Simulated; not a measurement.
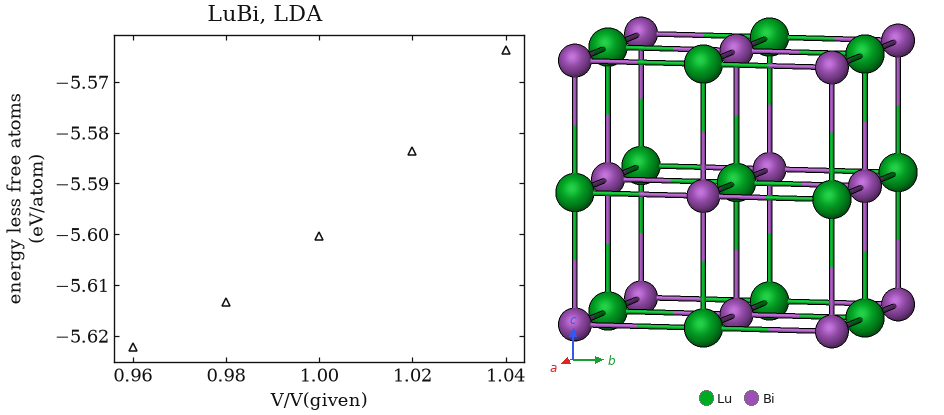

Plotted: energy less free atoms against V/V(given) for LuBi, space group Fm-3m (No. 225). The conventional cell is drawn beside the plot.

Starting cell:
```cif
data_structure
_symmetry_space_group_name_H-M 'P 1'
_symmetry_Int_Tables_number 1
_cell_length_a 4.3868
_cell_length_b 4.3868
_cell_length_c 4.3868
_cell_angle_alpha 60.000
_cell_angle_beta 60.000
_cell_angle_gamma 60.000
_cell_volume 59.70
loop_
_atom_site_label
_atom_site_type_symbol
_atom_site_fract_x
_atom_site_fract_y
_atom_site_fract_z
_atom_site_occupancy
Lu1 Lu 0.50000 0.50000 0.50000 1
Bi1 Bi 0.00000 0.00000 0.00000 1
```

Method: periodic Kohn-Sham DFT of a crystal at fixed atoms, scaled to the stated factor times the given cell; pressure positive in compression, energy less spherical unpolarised free atoms. Level: LDA, no spin-orbit coupling.

- method: all-electron LAPW
- relativity: scalar
- k mesh: 9×9×9
- occupations: Fermi–Dirac
- smearing width: 0.05 eV
- basis error target: 0.5 (meV/atom)
- nucleus: Gaussian

V(given) is 29.85 Å³/atom.

From this curve and the settings, what does the calculation give for the pressure at the same points?

The pressure falls from −1.826 GPa at V/V(given) 0.96 to −5.732 GPa at 1.04.

```
V/V(given)  pressure (GPa)
      0.96          -1.826
      0.98          -2.973
      1.00          -3.999
      1.02          -4.914
      1.04          -5.732
```

Note: no spin-orbit coupling on heavy atoms; the volumes run don't bracket the minimum of the energy, so any equilibrium value is extrapolated.

Cost: 5 timed runs behind this (inputs of 2 atoms) took 15 to 32 s of wall time each (median 16 s), on one thread of Arm Neoverse V2. Launch command: `dft run input.yaml --threads 1 --pin off --max-ram 2048MiB --backend cpu --events-out ev --progress --plain --runs-dir out`. The hosts were shared, and the program was a development build.
